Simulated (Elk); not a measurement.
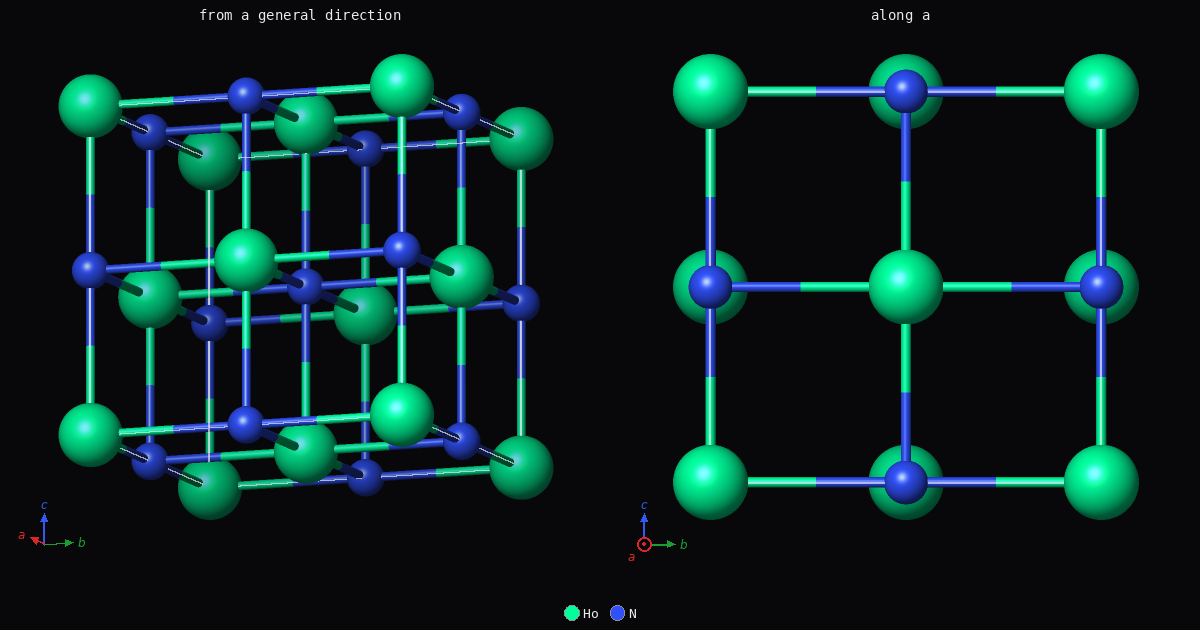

Figure: ball-and-stick view from a general direction and along the a axis. Thin lines show the conventional unit cell, with boundary atoms drawn in all their periodic places.

Q: Formula?

A: HoN. The cell holds 4 Ho, 4 N, counting shared atoms by their share.

Q: Identify the space group.

A: Fm-3m (No. 225), with Ho on 4a and N on 4b.

Q: Describe the bonded network.

A: The bonds build a three-dimensional framework.

The model was built from a structure listed in the Materials Project. Earlier steps of the study may have refined or changed the cell and positions. Elk was used for an electronic-structure calculation on it.

Cost: the Elk run behind this (2 atoms in its input) took 10 min of wall time on one thread of Arm Neoverse N1. Command: `OMP_NUM_THREADS=1 elk`. The host was shared, so the time is rough.
